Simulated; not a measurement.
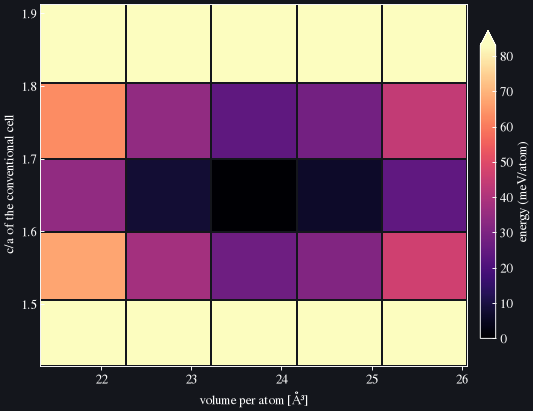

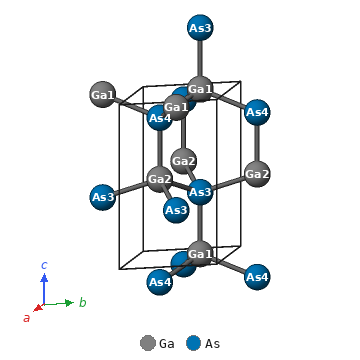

Energy landscape of GaAs (P6_3mc, No. 186; 4 atoms in the cell). The energy is mapped over volume and the cell's shape. Coordinates scanned: (1) volume per atom; (2) c/a of the conventional cell. Nothing is relaxed (fractional coordinates fixed). The grid has 5 × 5 points. Points are written as (first, second). Energies are in meV/atom, from the lowest grid point. The band gap closes in part of the range. Method: DFT PBE, scalar-relativistic, plane waves, PAW. Settings: cutoff 420 eV, k-mesh 12×12×6 in the order of the run's cell vectors, gaussian smearing 0.03 eV, no spin polarisation.

The picture shows one coloured cell a grid point, one colour for all values above the top of the scale. The second picture is the structure at the lowest point

Where are the wells?

The lowest grid point is at (23.69 Å³, 1.648). It is the only kind of minimum in the scanned range. The highest grid point, (21.80 Å³, 1.461), lies 173 meV/atom above the lowest. Round the minimum the two coordinates are nearly uncoupled.

The input of one point:

```yaml
crystal:
  lattice:
    - [4.0495347733, 0.0, 0.0]
    - [-2.0247673866, 3.5069999872, 0.0]
    - [0.0, 0.0, 6.6734502179]
  atoms:
    - { symbol: Ga, position: [0.3333333333, 0.6666666667, 0.9999082723] }
    - { symbol: Ga, position: [0.6666666667, 0.3333333333, 0.4999082723] }
    - { symbol: As, position: [0.3333333333, 0.6666666667, 0.3740917277] }
    - { symbol: As, position: [0.6666666667, 0.3333333333, 0.8740917277] }
basis:
  ecutwfc: 420
kpoints:
  mp_grid: { grid: [12, 12, 6] }
hamiltonian:
  xc: pbe
  pseudopotentials: { kind: paw, paw: { folder: soft_1 } }
scf:
  occupations: { method: gaussian, width: 0.03 }
output:
  forces: true
  stress: true
  eigenvalues: true
```

Each point was launched as `dft run input.yaml --threads 1 --pin off --max-ram 2048MiB --backend cpu --events-out ev --progress --plain --runs-dir out`. Time for the 25 points that were run: 19 min on 1 thread of Arm Neoverse N1, with other jobs on the host.
